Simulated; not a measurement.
System: KNbO3, space group Amm2, 5 atoms in the primitive cell, relaxed with r2SCAN.

```cif
data_structure
_symmetry_space_group_name_H-M 'Amm2'
_symmetry_Int_Tables_number 38
_cell_length_a 3.9657
_cell_length_b 5.7154
_cell_length_c 5.7418
_cell_angle_alpha 90.000
_cell_angle_beta 90.000
_cell_angle_gamma 90.000
_cell_volume 130.14
loop_
_atom_site_label
_atom_site_type_symbol
_atom_site_symmetry_multiplicity
_atom_site_Wyckoff_symbol
_atom_site_fract_x
_atom_site_fract_y
_atom_site_fract_z
_atom_site_occupancy
K1 K 2 b 0.50000 0.50000 0.01184 1
Nb1 Nb 2 a 0.00000 0.50000 0.49730 1
O1 O 2 b 0.50000 0.50000 0.53439 1
O2 O 4 d 0.00000 0.75359 0.78223 1
```

Level of theory: PBE, built-in PAW set, no spin polarisation, no spin-orbit coupling, 6×6×6 k mesh, 420 eV cutoff.

What does the calculation give for the electronic structure?

There is a gap; over the k points computed it is 2.12 eV (indirect; the smallest direct gap on the k mesh is 2.98 eV). Within the window shown, the tallest peak of the filled states lies 1.0 eV under the valence-band top, at about 6.2 states per eV and cell.

LDA, GGA and most meta-GGA functionals understate gaps. The cell is at 4 GPa in this functional.

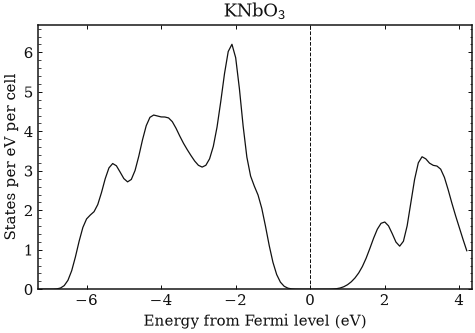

Density of states. Energies are counted from the Fermi level. The DOS curve is built from the levels of the k mesh with Gaussians 0.55 eV wide, which also blur the band edges; ripples of that width can come from the mesh.
